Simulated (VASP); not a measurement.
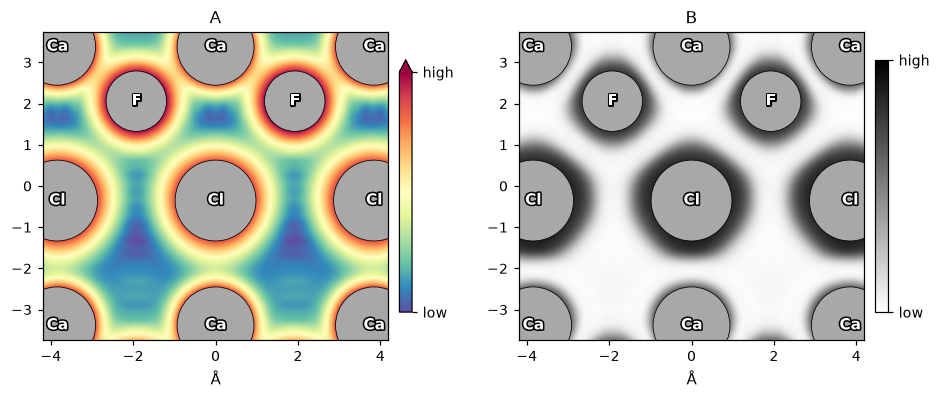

CaClF: 2 fields on the (100) plane of the conventional cell, with unlabelled colour scales. Grey discs cover the atomic cores.

Space group P4/nmm.

All numbers below come from VASP, Kohn-Sham DFT of a periodic cell, PBEsol, VASP PAW PBE potentials, recommended.

**Match the panels to the quantities (electron localisation function and valence pseudo-density).**

Panel A: valence pseudo-density. Panel B: electron localisation function. From the grid: Ca–F (2.33 Å): ρ at the midpoint is about 0.25 e/Å³; the ELF is about 0.05 at the midpoint: a largely ionic contact. Ca–Cl (3.03 Å): ρ at the midpoint is about 0.12 e/Å³, with its minimum of 0.1 e/Å³ about 1.4 Å from Ca; the ELF peaks at about 0.90 in the valence shell of Cl, 0.8 Å from its nucleus, and drops to about 0 between the two atoms (an ionic contact with no shared pair).

Time and hardware: the PBEsol single point behind this (6 atoms in its input) took 2.5 min of wall time on one MPI rank of Intel Xeon Platinum 8488C (Sapphire Rapids). Launch command: `mpirun -np 1 vasp_std > vasp.out`. The host was shared with other jobs, which can slow a run.
